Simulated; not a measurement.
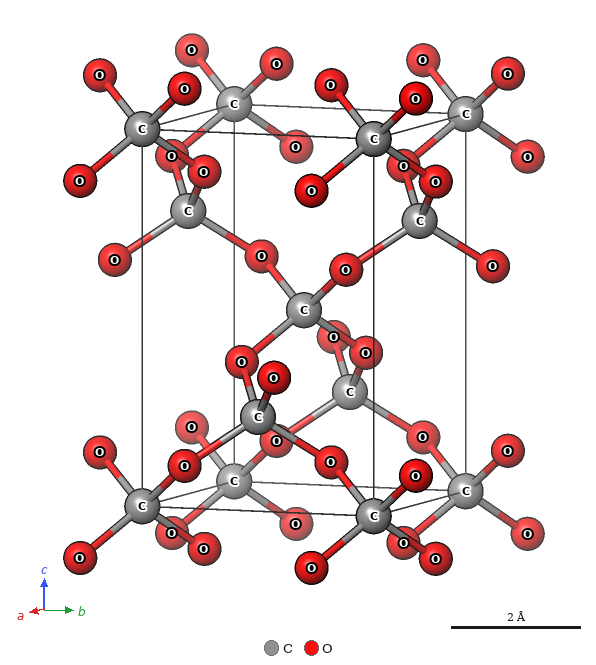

Drawn in the ball-and-stick manner and seen slightly off an axis. The conventional unit cell is outlined; an atom on or near a face, edge or corner is repeated at each equivalent position. Neighbours across the faces are drawn wherever a bond reaches them.

Cell dimensions are a = 3.87 Å, b = 3.87 Å, c = 5.89 Å, α = 90.00°, β = 90.00°, γ = 90.00°.

The composition is CO₂.

Which of the Bravais lattices applies?

Body-centred tetragonal.

Identify the space group.

I-42d (No. 122), with C on 4a and O on 8d.

Give the coordination environment of O.

Each O has two C in a bent arrangement at about 1.4 Å.

How many neighbours does C have, and of what kind?

Four O in a distorted tetrahedral arrangement at about 1.4 Å.

How do the bonded atoms link up through the crystal?

The bonds build a three-dimensional framework.

It goes back to a structure listed in the Materials Project. Earlier steps of the study may have refined or changed the cell and positions. The program was used for an electronic-structure calculation on it.

Cost: the LDA phonon run behind this took 12 min of wall time on 2 threads of Intel Xeon at 2.5 GHz (Skylake/Cascade Lake), with a peak memory of 1.5 GiB. Command: `dft run input.yaml --threads 2 --pin off --max-ram 6144MiB --backend cpu --events-out ev --progress --plain --runs-dir out`. The host was shared, so the time is rough. The program was a development build.
